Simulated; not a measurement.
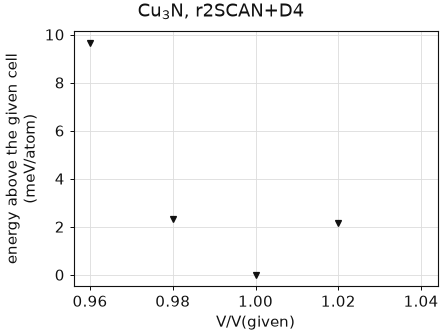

The picture above shows the energy above the given cell against V/V(given) for Cu₃N, space group Pm-3m (No. 221).

Structure:
```yaml
crystal:
  lattice:
    - [3.77438, 0.00000, 0.00000]
    - [0.00000, 3.77438, 0.00000]
    - [0.00000, 0.00000, 3.77438]
  atoms:
    - { symbol: Cu, position: [0.50000, 0.00000, 0.00000] }
    - { symbol: Cu, position: [0.00000, 0.50000, 0.00000] }
    - { symbol: Cu, position: [0.00000, 0.00000, 0.50000] }
    - { symbol: N, position: [0.00000, 0.00000, 0.00000] }
```

Computed with an electronic-structure code: plane-wave density functional theory, PAW datasets, Gaussian smearing 0.05 eV: equation of state, the given zero-pressure cell scaled in volume with shape and atoms relaxed (as far as symmetry leaves them free). Level: r2SCAN with D4, no spin polarisation. The state reached is without moments.

| setting | value |
| --- | --- |
| exact exchange fraction | 0 |
| fraction rule | fixed |
| exchange screening | 0 1/Å |
| wave cutoff | 500 eV |
| k mesh | 8×8×8 |

V(given) is 13.44 Å³/atom.

The point at V/V(given) 1.04 is left out of the plot. What does the calculation give there?

| V/V(given) | energy above the given cell (meV/atom) |
| --- | --- |
| 1.04 | 8.29 |

Limits of the calculation: a gap on the mesh alone may be smaller or close between its points.

Cost: 5 of the runs behind this (inputs of 4 atoms) took 3.2 to 3.6 s of wall time each (median 3.5 s), on 4 threads of Arm Neoverse V2. Launch command: `dft run input.yaml --threads 4 --pin off --max-ram 8192MiB --backend cpu --events-out ev --progress --plain --runs-dir out`. The hosts were shared, so the times are rough. The program was a development build.
